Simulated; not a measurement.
Consider RbCaH3.

Input

```
crystal:
  lattice:
    - [4.5356575981, 0.0, 0.0]
    - [0.0, 4.5356575981, 0.0]
    - [0.0, 0.0, 4.1855048315]
  atoms:
    - { symbol: Rb, position: [0.0, 0.0, 0.0] }
    - { symbol: Ca, position: [0.5, 0.5, 0.5] }
    - { symbol: H, position: [0.0, 0.5, 0.5] }
    - { symbol: H, position: [0.5, 0.0, 0.5] }
    - { symbol: H, position: [0.5, 0.5, 0.0] }
basis:
  ecutwfc: 520.0
kpoints:
  mp_grid: { grid: [6, 6, 6] }
hamiltonian:
  xc: pbe
scf:
  occupations: { method: gaussian, width: 0.05 }
output:
  forces: true
  stress: true
  eigenvalues: true
  write_density: true
  write_potential: true
  elf: true
  volumetric_format: npy
```

Launched as:

```sh
dft run input.yaml --threads 1 --pin off --max-ram 2048MiB --backend cpu --events-out ev --progress --plain --runs-dir out
```

Below, planes, directions and counts refer to the conventional cell (a = 4.54 Å, b = 4.54 Å, c = 4.19 Å, α = 90.00°, β = 90.00°, γ = 90.00°).

Space group P4/mmm; computed pressure about 3 GPa in this cell.

Level of theory: DFT PBE, scalar-relativistic, plane waves, PAW.

> What can the converged valence pseudo-density and electron localisation function tell about the bonding?

Rb–H (3.09 Å): the density is about 0.07 e/Å³ at the midpoint; the ELF climbs to about 1 towards the hydrogen.
Ca–H (2.27 Å): ρ at the midpoint is about 0.23 e/Å³; the ELF climbs to about 1 towards the hydrogen: a hydride-like H with a filled shell, bound largely ionically.

> Metal or insulator at this level of theory?

It is gapped, with a Kohn–Sham gap of 3.1 eV at the computed k-points (the band edges may lie off the mesh, which would make the gap smaller).

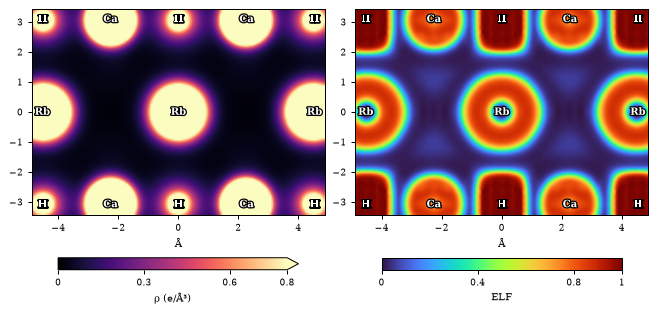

Computed valence pseudo-density and electron localisation function on the (011) plane of the conventional cell, in this order. 

Core electrons are frozen (PAW), and the valence fields are smoothed inside the atomic spheres.

The PBE single point behind this (5 atoms in its input) took 6.6 s on one thread of Arm Neoverse V1, with a peak memory of 0.37 GiB. The host was shared with other jobs. The program was a development build.
